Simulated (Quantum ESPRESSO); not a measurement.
Relaxation of cell and atoms of SiC (part 3 of 4)

The same run, continued: SiC (4 atoms in the cell); Kohn-Sham DFT of a periodic cell, rPW86PBE with rVV10, SSSP 1.3 efficiency PBE, no spin polarisation (Quantum ESPRESSO 7.5); cutoff 748.31 eV, 7×7×4 k-mesh, methfessel-paxton of 0.2 eV. The structure derives from an entry of the Crystallography Open Database.

Geometry of the input (Å; fractional positions):
```
3.0760  0.0000  0.0000
-1.5380  2.6639  0.0000
0.0000  0.0000  5.0480
Si 0.6683  0.3281  0.4976
Si 0.3251  0.6716  -0.0058
C  0.6958  0.3414  0.8808
C  0.3307  0.6783  0.3889
```

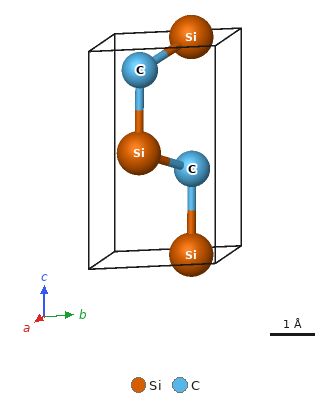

**Figure 1.** The input geometry (ball-and-stick view of the cell of the calculation, seen slightly off an axis).

### The program's output, continued
```
          k = 0.4286 0.0825-0.3047 (  1912 PWs)   bands (ev):

    -2.5272  -2.3648   2.7487   3.0071   6.0628   6.2689   7.4632   7.6142
    14.2159  14.4210  16.2976  16.5249  18.8830  19.0372

          k =-0.2857-0.3299 0.3047 (  1912 PWs)   bands (ev):

    -2.5059  -2.3441   2.6340   2.8766   6.1909   6.3815   7.4888   7.6399
    14.2047  14.4270  16.2160  16.4511  18.7510  18.9193

          k = 0.4286-0.0825 0.3047 (  1912 PWs)   bands (ev):

    -2.5658  -2.3960   3.0184   3.1950   5.8640   6.0245   7.4142   7.5740
    14.2954  14.4859  16.2652  16.3650  18.8128  18.9970

          k =-0.4286 0.4124 0.0000 (  1925 PWs)   bands (ev):

    -2.4723  -0.7835   1.9409   3.7842   4.3934   5.0713   6.9110   7.1112
    13.2586  14.2126  17.0024  17.6159  19.9176  20.0389

          k = 0.5714 0.1650 0.0000 (  1925 PWs)   bands (ev):

    -2.1622  -1.2099   2.2207   3.1172   4.6913   5.3494   6.4189   7.4074
    13.7051  14.4388  17.2928  18.0354  19.1806  19.6157

          k =-0.1429-0.5774 0.1523 (  1926 PWs)   bands (ev):

    -2.0520  -1.0746   1.5197   2.5289   4.9644   6.3466   6.7706   7.5785
    13.6023  14.6121  16.4190  16.6854  17.5481  20.6924

          k =-0.4286 0.4124 0.1523 (  1926 PWs)   bands (ev):

    -2.2288  -0.9520   1.5620   2.9302   4.8613   6.0106   6.4572   7.9425
    13.3562  14.4591  16.5217  17.0888  17.2887  20.8954

          k = 0.5714 0.1650 0.1523 (  1926 PWs)   bands (ev):

    -1.9475  -1.1830   1.5768   2.3444   5.0887   6.3985   6.7963   7.4814
    13.7906  14.6179  16.3459  16.6789  17.6461  20.6776

          k =-0.5714-0.1650 0.1523 (  1926 PWs)   bands (ev):

    -1.9477  -1.1821   1.5710   2.3475   5.1125   6.3665   6.7897   7.4968
    13.7702  14.6475  16.3489  16.6746  17.6524  20.6399

          k = 0.4286-0.4124 0.1523 (  1926 PWs)   bands (ev):

    -2.2341  -0.9386   1.5506   2.9442   4.7310   6.1607   6.5292   7.8420
    13.3694  14.4811  16.3231  17.0624  17.4179  20.8043

          k =-0.4286 0.4124-0.3047 (  1934 PWs)   bands (ev):

    -1.6724  -1.4980   1.7681   1.9231   5.4564   5.6282   7.7463   7.9395
    13.9851  14.1090  15.5804  15.6870  18.6679  18.7928

          k = 0.5714 0.1650-0.3047 (  1934 PWs)   bands (ev):

    -1.5117  -1.3759   1.3033   1.5689   5.7586   5.9568   7.8512   8.0073
    13.7143  13.9264  15.6808  15.8885  18.8302  18.9461

          k =-0.2857 0.4949 0.0000 (  1929 PWs)   bands (ev):

    -2.2200  -0.7245   2.6176   3.1444   4.2520   5.0458   5.9524   6.8262
    12.6304  16.9923  17.6254  18.3665  19.0808  19.8857

          k = 0.5714 0.0000 0.0000 (  1929 PWs)   bands (ev):

    -2.1789  -0.7891   2.6402   3.1905   4.1370   5.0861   6.0365   6.7428
    12.6888  17.0949  17.7439  18.2999  19.0438  19.6709

          k =-0.2857-0.4949 0.1523 (  1920 PWs)   bands (ev):

    -1.8567  -0.9512   1.9776   2.7976   3.8524   5.6046   6.5346   7.5031
    13.8456  15.6165  16.6870  17.3591  18.7944  20.1377

          k =-0.2857 0.4949-0.1523 (  1920 PWs)   bands (ev):

    -1.9932  -0.8449   2.0820   3.0469   3.7510   5.3497   6.3322   7.7610
    13.6829  15.5015  16.9357  17.0993  19.2021  20.0604

          k = 0.2857-0.4949-0.1523 (  1920 PWs)   bands (ev):

    -1.9880  -0.8589   2.1248   3.0260   3.7321   5.3595   6.3094   7.7781
    13.6801  15.5721  16.7624  17.2321  19.1369  20.1093

          k = 0.5714 0.0000 0.1523 (  1920 PWs)   bands (ev):

    -1.9449  -0.9066   2.1384   2.9364   3.7592   5.4133   6.3496   7.7241
    13.7229  15.6613  16.7739  17.1434  19.1046  20.1304

          k =-0.5714-0.0000 0.1523 (  1920 PWs)   bands (ev):

    -1.9607  -0.8681   2.0287   3.0241   3.7465   5.4300   6.3955   7.6756
    13.7441  15.5145  16.8846  17.1828  19.0028  20.2101

          k =-0.2857 0.4949 0.3047 (  1924 PWs)   bands (ev):

    -1.4800  -1.3064   2.1069   2.3002   4.2412   4.4208   7.9131   8.1071
    14.5479  14.7209  16.0805  16.4298  19.0979  19.5232

          k = 0.5714 0.0000-0.3047 (  1924 PWs)   bands (ev):

    -1.4503  -1.3019   2.0264   2.2216   4.3242   4.4715   7.9352   8.1023
    14.4612  14.7564  16.1792  16.3315  19.3038  19.5317

     the Fermi energy is    11.3692 ev

!    total energy              =     -60.37079304 Ry
     estimated scf accuracy    <          3.8E-10 Ry
     smearing contrib. (-TS)   =       0.00000000 Ry
     internal energy E=F+TS    =     -60.37079304 Ry

     The total energy is F=E-TS. E is the sum of the following terms:
     one-electron contribution =      11.40957778 Ry
     hartree contribution      =       4.89777888 Ry
     xc contribution           =     -22.21188953 Ry
     ewald contribution        =     -41.72928425 Ry
     one-center paw contrib.   =     -12.73697591 Ry

     convergence has been achieved in  10 iterations

     Forces acting on atoms (cartesian axes, Ry/au):

     atom    1 type  1   force =    -0.02181565    0.03989970    0.03513130
     atom    2 type  1   force =     0.08807092    0.02202354    0.05668989
     atom    3 type  2   force =    -0.09273417   -0.02429154   -0.02967749
     atom    4 type  2   force =     0.02647891   -0.03763170   -0.06214370

     Total force =     0.175519     Total SCF correction =     0.000015

     Computing stress (Cartesian axis) and pressure

          total   stress  (Ry/bohr**3)                   (kbar)     P=       79.34
   0.00062569   0.00042796   0.00013145           92.04       62.96       19.34
   0.00042796   0.00076900   0.00012841           62.96      113.12       18.89
   0.00013145   0.00012841   0.00022329           19.34       18.89       32.85

     BFGS Geometry Optimization
     Energy error            =      3.4E-02 Ry
     Gradient error          =      9.3E-02 Ry/Bohr
     Cell gradient error     =      6.3E+01 kbar

     number of scf cycles    =   1
     number of bfgs steps    =   0

     enthalpy           new  =     -60.2759158998 Ry

     new trust radius        =       0.1070292776 bohr
     new conv_thr            =       0.0000000008 Ry

     new unit-cell volume =    283.28247 a.u.^3 (    41.97813 Ang^3 )
     density =      3.17217 g/cm^3

CELL_PARAMETERS (bohr)
   5.854329235   0.062191693   0.019102653
  -2.873305031   5.056938387   0.006609621
   0.031349218   0.030624515   9.511530227

ATOMIC_POSITIONS (bohr)
Si               2.9640271569        1.7562515959        4.7826444237
Si               0.0624808754        3.4396127258        0.0119580692
C                3.0266468212        1.7710090073        8.3634452175
C                0.0253798134        3.4248247385        3.6477249483

     NEW-OLD atomic charge density approx. for the potential
     New effective cutoffs (rho, wfc):  442.99   55.38

     Self-consistent Calculation

[... 79 further cycles ...]
     iteration #  4     ecut=    55.00 Ry     beta= 0.50
     Davidson diagonalization with overlap
     ethr =  9.35E-05,  avg # of iterations =  3.4

     total energy              =     -60.38957115 Ry
     estimated scf accuracy    <       0.00087014 Ry

     iteration #  5     ecut=    55.00 Ry     beta= 0.50
     Davidson diagonalization with overlap
     c_bands:  1 eigenvalues not converged
     c_bands:  1 eigenvalues not converged
     c_bands:  1 eigenvalues not converged
     c_bands:  1 eigenvalues not converged
     c_bands:  1 eigenvalues not converged
     c_bands:  1 eigenvalues not converged
     ethr =  5.44E-06,  avg # of iterations =  6.7

     total energy              =     -60.38976587 Ry
     estimated scf accuracy    <       0.00014615 Ry

     iteration #  6     ecut=    55.00 Ry     beta= 0.50
     Davidson diagonalization with overlap
     ethr =  9.13E-07,  avg # of iterations =  2.1

     total energy              =     -60.38978211 Ry
     estimated scf accuracy    <       0.00000469 Ry

     iteration #  7     ecut=    55.00 Ry     beta= 0.50
     Davidson diagonalization with overlap
     ethr =  2.93E-08,  avg # of iterations =  2.1

     total energy              =     -60.38978279 Ry
     estimated scf accuracy    <       0.00000126 Ry

     iteration #  8     ecut=    55.00 Ry     beta= 0.50
     Davidson diagonalization with overlap
     ethr =  7.89E-09,  avg # of iterations =  2.0

     total energy              =     -60.38978303 Ry
     estimated scf accuracy    <       0.00000004 Ry

     iteration #  9     ecut=    55.00 Ry     beta= 0.50
     Davidson diagonalization with overlap
     ethr =  2.57E-10,  avg # of iterations =  2.6

     total energy              =     -60.38978304 Ry
     estimated scf accuracy    <       0.00000002 Ry

     iteration # 10     ecut=    55.00 Ry     beta= 0.50
     Davidson diagonalization with overlap
     ethr =  1.20E-10,  avg # of iterations =  1.8

     total energy              =     -60.38978304 Ry
     estimated scf accuracy    <          6.6E-10 Ry

     iteration # 11     ecut=    55.00 Ry     beta= 0.50
     Davidson diagonalization with overlap
     ethr =  4.11E-12,  avg # of iterations =  3.8

     total energy              =     -60.38978304 Ry
     estimated scf accuracy    <          1.2E-09 Ry

     iteration # 12     ecut=    55.00 Ry     beta= 0.50
     Davidson diagonalization with overlap
     ethr =  4.11E-12,  avg # of iterations =  2.0

     total energy              =     -60.38978304 Ry
     estimated scf accuracy    <          6.5E-11 Ry

     iteration # 13     ecut=    55.00 Ry     beta= 0.50
     Davidson diagonalization with overlap
     ethr =  4.09E-13,  avg # of iterations =  2.0

     End of self-consistent calculation

          k = 0.0000 0.0000 0.0000 (  1919 PWs)   bands (ev):

    -5.8422  -2.3323   1.0319   8.3159   8.3165   9.4951   9.6182   9.6186
    14.4778  15.8512  16.3226  16.3232  17.3764  18.5995

          k =-0.0000-0.0000 0.1520 (  1895 PWs)   bands (ev):

    -5.5407  -3.3244   2.5113   8.0180   8.4818   8.4823   9.3987   9.3991
    14.7584  16.4548  16.4552  16.6778  16.9575  17.9888

          k = 0.0000 0.0000-0.3041 (  1906 PWs)   bands (ev):

    -4.6598  -4.6597   5.2260   5.2260   8.9135   8.9136   8.9141   8.9141
    15.5628  15.5628  17.0240  17.0241  17.0247  17.0247

          k = 0.0000 0.1647-0.0000 (  1914 PWs)   bands (ev):

    -5.4923  -2.0361   1.3476   6.6359   7.7888   8.4128   9.2430   9.4073
    14.7771  16.2220  16.6297  16.9448  17.1850  18.5801

          k = 0.0000 0.1647 0.1520 (  1913 PWs)   bands (ev):

    -5.1933  -3.0034   2.7631   6.8784   7.5355   7.9816   8.6497   9.1115
    14.7635  16.1431  16.6689  17.1970  17.4274  18.0752

          k = 0.0000 0.1647-0.3041 (  1922 PWs)   bands (ev):

    -4.3205  -4.3205   5.2833   5.2833   7.6106   7.6109   8.4974   8.4976
    15.3402  15.3403  17.0721  17.0725  17.9235  17.9240

          k = 0.0000 0.3295-0.0000 (  1942 PWs)   bands (ev):

    -4.4760  -1.2568   2.1298   4.0004   6.0710   6.9370   8.2978   8.8777
    13.4631  15.1363  16.8983  17.2582  17.8808  19.2509

          k = 0.0000 0.3295 0.1520 (  1935 PWs)   bands (ev):

    -4.1862  -2.1099   2.9521   4.7053   5.3248   7.1555   8.2733   8.4984
    13.3680  14.7120  16.0456  17.9791  18.2214  19.3573

          k = 0.0000 0.3295-0.3041 (  1931 PWs)   bands (ev):

    -3.3467  -3.3466   4.0708   4.0712   6.7395   6.7400   7.7530   7.7531
    13.9061  13.9062  16.6490  16.6499  19.5085  19.5088

          k = 0.0000 0.4942-0.0000 (  1940 PWs)   bands (ev):

    -3.0042  -0.8684   1.8509   3.7659   4.0560   6.4140   6.8009   8.4842
    12.6442  14.0725  16.5957  16.8952  18.9891  19.8223

          k = 0.0000 0.4942 0.1520 (  1934 PWs)   bands (ev):

    -2.7445  -1.1898   1.4897   3.0054   5.2723   6.6426   7.5635   8.0699
    12.8191  13.2839  16.0647  17.1129  17.8186  19.6414

          k = 0.0000 0.4942-0.3041 (  1936 PWs)   bands (ev):

    -2.0304  -2.0303   1.8947   1.8951   7.2088   7.2093   7.2720   7.2721
    13.1280  13.1281  15.1983  15.1990  20.0000  20.0001

          k = 0.1427 0.2471-0.0000 (  1919 PWs)   bands (ev):

    -4.8075  -1.4902   1.9230   4.9894   6.1552   7.3503   8.5813   8.6980
    15.2369  15.4102  16.6417  16.8105  17.6304  18.7170

          k = 0.1427 0.2471 0.1520 (  1923 PWs)   bands (ev):

    -4.5142  -2.3918   3.0889   5.4249   5.9611   6.9270   8.1717   8.5189
    14.8594  15.3017  16.5323  17.0190  18.3036  18.4816

          k = 0.1427 0.2471-0.3041 (  1924 PWs)   bands (ev):

    -3.6617  -3.6616   4.7802   4.7806   6.8075   6.8080   7.4793   7.4794
    15.0214  15.0217  17.1620  17.1624  18.2050  18.2055

          k = 0.1427 0.4118-0.0000 (  1932 PWs)   bands (ev):

    -3.5247  -0.7662   2.3055   3.7307   4.6744   5.6631   7.4952   7.7017
    13.7812  14.7589  17.0710  17.7024  18.2525  19.8418

          k = 0.1427 0.4118 0.1520 (  1942 PWs)   bands (ev):

    -3.2496  -1.3897   2.3020   3.9902   5.0103   5.7390   7.1481   8.0811
    13.8839  14.9632  15.7904  17.5301  18.3036  19.2071

          k = 0.1427 0.4118-0.3041 (  1926 PWs)   bands (ev):

    -2.4671  -2.4669   2.9394   2.9397   6.1330   6.1332   7.3478   7.3483
    14.2746  14.2751  16.4372  16.4377  18.7071  18.7074

          k = 0.1427 0.5766-0.0000 (  1933 PWs)   bands (ev):

    -2.3289  -1.0399   2.1584   3.5145   4.3602   5.2257   6.3621   7.3938
    13.1831  14.3540  17.1742  17.8037  19.5898  19.8038

          k = 0.1427 0.5766 0.1520 (  1938 PWs)   bands (ev):

    -2.1005  -1.0929   1.5810   2.6413   4.9478   6.1171   6.7226   7.4445
    13.3876  14.5767  16.4401  16.7444  17.5384  20.6581

          k = 0.1427 0.5766-0.3041 (  1940 PWs)   bands (ev):

    -1.5303  -1.5302   1.6258   1.6262   5.7640   5.7642   7.6726   7.6731
    13.8465  13.8471  15.8208  15.8211  18.5800  18.5801

          k = 0.2853 0.4942-0.0000 (  1937 PWs)   bands (ev):

    -2.1653  -0.8634   2.7567   3.2074   4.1744   4.8984   6.2077   6.3864
    12.3702  17.1945  17.8977  18.4058  19.2531  19.2893

          k = 0.2853 0.4942 0.1520 (  1931 PWs)   bands (ev):

    -1.9423  -0.9445   2.1121   2.9442   3.8096   5.5390   6.2264   7.3971
    13.4674  15.6745  16.8763  17.1443  18.9774  20.1978

          k = 0.2853 0.4942-0.3041 (  1936 PWs)   bands (ev):

    -1.3891  -1.3890   2.0877   2.0880   4.4829   4.4830   7.7892   7.7897
    14.5965  14.5975  16.1432  16.1435  19.3984  19.3986

          k =-0.1427 0.0824-0.0000 (  1914 PWs)   bands (ev):

    -5.4924  -2.0361   1.3475   6.6355   7.7892   8.4125   9.2429   9.4077
    14.7775  16.2219  16.6295  16.9449  17.1852  18.5800

          k = 0.1427 0.0824-0.0000 (  1914 PWs)   bands (ev):

    -5.4923  -2.0361   1.3475   6.6358   7.7889   8.4126   9.2430   9.4075
    14.7772  16.2221  16.6298  16.9446  17.1850  18.5799

          k =-0.0000-0.1647 0.1520 (  1913 PWs)   bands (ev):

    -5.1932  -3.0035   2.7632   6.8784   7.5359   7.9816   8.6493   9.1116
    14.7635  16.1431  16.6687  17.1971  17.4273  18.0754

          k =-0.1427 0.0824 0.1520 (  1913 PWs)   bands (ev):

    -5.1933  -3.0035   2.7631   6.8781   7.5355   7.9820   8.6494   9.1119
    14.7638  16.1430  16.6690  17.1971  17.4273  18.0751

          k = 0.1427 0.0824 0.1520 (  1913 PWs)   bands (ev):

    -5.1933  -3.0035   2.7631   6.8783   7.5355   7.9816   8.6495   9.1116
    14.7636  16.1431  16.6690  17.1968  17.4277  18.0748

          k =-0.1427-0.0824 0.1520 (  1913 PWs)   bands (ev):

    -5.1932  -3.0035   2.7632   6.8783   7.5359   7.9816   8.6492   9.1117
    14.7636  16.1431  16.6689  17.1970  17.4276  18.0750

          k = 0.1427-0.0824 0.1520 (  1913 PWs)   bands (ev):

    -5.1933  -3.0035   2.7632   6.8780   7.5356   7.9820   8.6493   9.1119
    14.7638  16.1430  16.6690  17.1971  17.4273  18.0751

          k =-0.1427 0.0824-0.3041 (  1922 PWs)   bands (ev):

    -4.3205  -4.3205   5.2832   5.2833   7.6104   7.6105   8.4978   8.4979
    15.3405  15.3405  17.0721  17.0722  17.9237  17.9238

          k = 0.1427 0.0824-0.3041 (  1922 PWs)   bands (ev):

    -4.3205  -4.3205   5.2833   5.2834   7.6105   7.6107   8.4974   8.4977
    15.3402  15.3404  17.0721  17.0725  17.9235  17.9240

          k =-0.2853 0.1647-0.0000 (  1942 PWs)   bands (ev):

    -4.4760  -1.2568   2.1297   4.0002   6.0708   6.9374   8.2977   8.8781
    13.4635  15.1365  16.8985  17.2585  17.8809  19.2508

          k = 0.2853 0.1647-0.0000 (  1942 PWs)   bands (ev):

    -4.4760  -1.2567   2.1297   4.0003   6.0710   6.9370   8.2979   8.8778
    13.4633  15.1358  16.8982  17.2582  17.8810  19.2515

          k =-0.0000-0.3295 0.1520 (  1935 PWs)   bands (ev):

    -4.1861  -2.1100   2.9520   4.7056   5.3252   7.1555   8.2728   8.4984
    13.3680  14.7117  16.0452  17.9792  18.2219  19.3575

          k =-0.2853 0.1647 0.1520 (  1935 PWs)   bands (ev):

    -4.1862  -2.1100   2.9519   4.7053   5.3247   7.1559   8.2731   8.4988
    13.3684  14.7120  16.0456  17.9794  18.2216  19.3574

          k = 0.2853 0.1647 0.1520 (  1935 PWs)   bands (ev):

    -4.1862  -2.1099   2.9521   4.7052   5.3248   7.1556   8.2733   8.4985
    13.3681  14.7119  16.0457  17.9791  18.2213  19.3574

          k =-0.2853-0.1647 0.1520 (  1935 PWs)   bands (ev):

    -4.1861  -2.1100   2.9519   4.7055   5.3251   7.1556   8.2729   8.4985
    13.3681  14.7116  16.0454  17.9792  18.2219  19.3576
```

The Quantum ESPRESSO run behind this (4 atoms in its input) took 7.6 min on one thread of Arm Neoverse V2. Launch command: `OMP_NUM_THREADS=1 pw.x -in pw.in > pw.out`. The host was shared with other jobs, which can slow a run.
